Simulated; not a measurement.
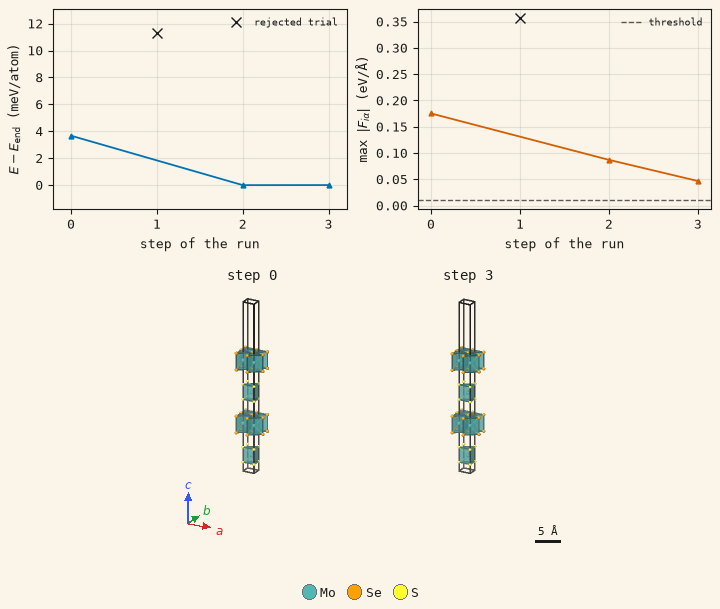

First and last geometry of a relaxation of a crystal of MoSeS (built on the database structure type), with the history of the run. Style: polyhedral. Shown: the cell of the calculation, slightly off an axis.

Theory: DFT, r2SCAN+rVV10, plane waves, PAW. (plane-wave cutoff 500 eV; k-point mesh 12 × 12 × 2; occupations fermi dirac; smearing width 0.03 eV; no spin polarisation; cell and atoms relaxed; force threshold 0.01 eV/Å; at most 120 steps)

Q: What do the curves and the structures tell?

A: The run was cut off at its time limit before the relaxation converged, so the last structure is only a point on the way. Over 2 accepted moves (3 points after the start) the energy falls by 3.7 meV per atom. The largest force component goes from 0.18 to 0.047 eV/Å. The pressure goes from 1.83 to 0.01 GPa. The line search rejected the trial step at point 1 of the run, counted from 0. The largest move relative to the cell is that of a Se atom, 0.027 Å along +c. By element the largest moves are Se 0.027 Å, Mo 0.025 Å, S 0.024 Å. Cell: a = b 3.202 → 3.237 Å (+1.1 %), c 34.583 → 34.469 Å (−0.3 %). Volume +1.9 %. Among the contacts that change: Mo–S 2.404 → 2.417 Å, Mo–Se 2.503 → 2.513 Å. The space group stays P3m1 (No. 156). Cost: 7.6 min on 4 threads of Arm Neoverse N1, on a shared host, peak memory 2.3 GiB.
